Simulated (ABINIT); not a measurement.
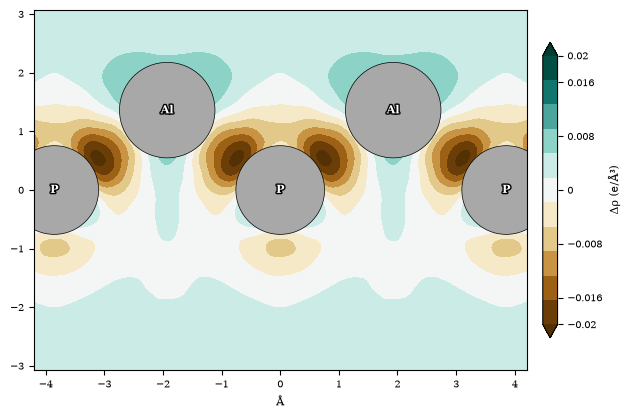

AlP. Difference of the valence pseudo-densities of two functionals at the same geometry, on the (101̄) plane of the calculation cell: PBEsol less r2SCAN.

Space group F-43m.

Both computed with ABINIT (plane waves, PAW), on the same k-point mesh. Grey discs cover the atomic cores.

Question: What does the difference map show?

Answer: Against r2SCAN, PBEsol gives less density around P (−0.008 e/Å³ on average at 0.9 Å from the nucleus) and a change of −0.016 e/Å³ at the midpoint of Al–P.

Timing: of two timed runs behind this (inputs of 2 atoms), the shorter took 32 s of wall time and the longer 2.8 min, on one thread of Arm Neoverse V1. The hosts were shared with other jobs.
